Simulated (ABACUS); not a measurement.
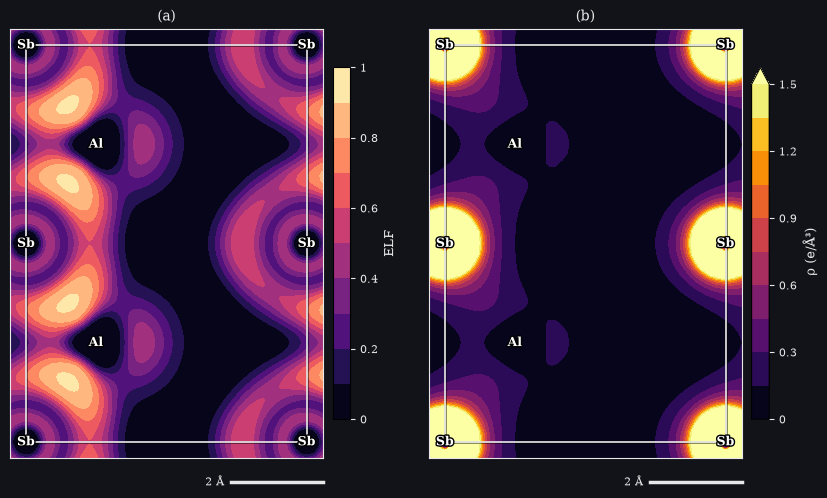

*AlSb. (a) ELF; (b) valence pseudo-density on the (101) plane of the conventional cell.*

Space group F-43m.

The calculation used ABACUS, ABACUS Kohn-Sham DFT of a periodic cell, PBE0-type, PseudoDojo NC SR 0.4.1 PBE standard.

The density is the valence pseudo-density of a pseudopotential calculation; it isn't the true density close to the nuclei.

Interpret the plot.

Answer. The section cuts through Sb and Al sites.
Al–Sb (2.65 Å): ρ at the midpoint is about 0.41 e/Å³; the ELF peaks at about 0.90 between the atoms: localised, covalent bonding.
Between the atoms the lowest density in this plane is 0.01 e/Å³.

Metal or insulator at this level of theory?

Answer. It is gapped, with a Kohn–Sham gap of 2.8 eV on the k-point mesh (the band edges may lie off the mesh, which would make the gap smaller).

The PBE0-type single point behind this (2 atoms in its input) took 75 s (wall time) on 8 threads of Intel Xeon 6975P-C (Granite Rapids). Launch command: `OMP_NUM_THREADS=8 abacus > log`. The host was shared, so the time is rough.
